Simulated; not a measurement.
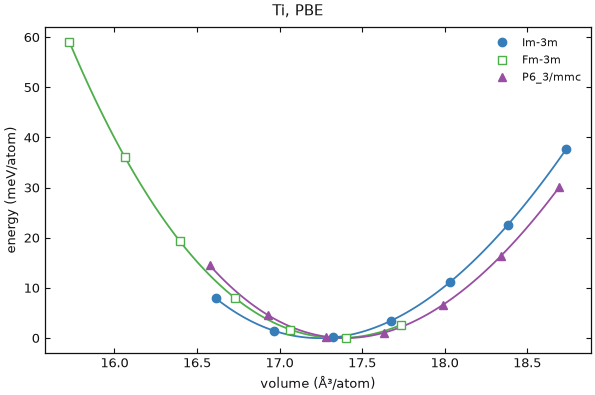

The figure shows the energy against volume, with one curve for each structure, for Ti. Each energy curve has its own zero, so the curves don't rank the structures.

Calculation: all-electron LAPW DFT, no spin polarisation; energies at scaled volumes of the given cell, shape and fractions fixed, counted from the fit's minimum, third-order Birch-Murnaghan fit. Level: PBE.

```csv
setting,value
occupations,Fermi–Dirac
smearing width,0.05 eV
potentials,"all electron LAPW, scalar relativistic"
```

Settings that differ: Im-3m: k mesh 11×11×11; Fm-3m: k mesh 11×11×11; P6_3/mmc: k mesh 10×10×6.

Q: Order the curves by fitted equilibrium volume, smallest first.

A: Im-3m 17.241, Fm-3m 17.359, P6_3/mmc 17.399 Å³/atom.

Cost: 3 timed runs behind this (PBE equation of state) took 22 to 62 s of wall time each, on one thread of Arm Neoverse V1. The hosts were shared, so the times are rough. The program was a development build.
